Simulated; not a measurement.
```
Sc
1.0
     3.80354    0.00000    0.00000
     0.00000    3.80354    0.00000
     0.00000    0.00000    3.40755
Sc
2
Direct
  0.00000 0.00000 0.00000
  0.50000 0.50000 0.50000
```

Space group I4/mmm; a structure from a database of computed crystals, not necessarily the ambient phase; changed on purpose from its base cell (functional PBE, strained and moved within the space group); computed without spin polarisation.

Level of theory: DFT PBE, scalar-relativistic, plane waves, PAW.

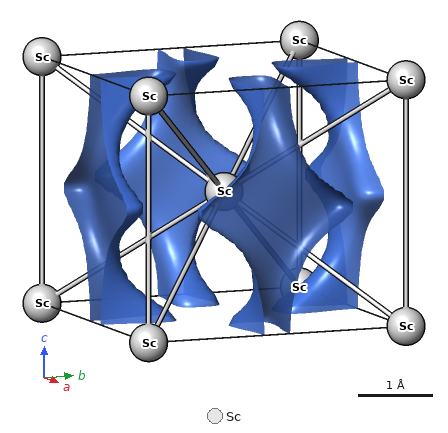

Sc. Isosurface of the ELF at 0.6 (blue), seen slightly off an axis. Only the valence region is drawn (cores and ρ < 0.01 e/Å³ removed). Sticks mark near contacts.

What do the ELF domains correspond to?

The ELF exceeds this value in channels that run through the cell in one direction, counted in one cell of 2 atoms. Regions shared between cells count once. There are no localised bonds or lone pairs at this value.

Values along some short contacts:
Sc–Sc (3.18 Å): the ELF is about 0.15 at the midpoint; no localised pair shows between them. Sc–Sc (3.41 Å): the ELF is about 0.45 at the midpoint.

Does the calculation give a band gap?

It is metallic or semimetallic at this level of theory: no gap opens.

Timing: the PBE single point behind this took 13 s (wall time) on one thread (processor not recorded). The command was `dft run input.yaml --threads 1 --pin off --max-ram 1331MiB --backend cpu --events-out ev --progress --plain --runs-dir out`. The program was a development build.
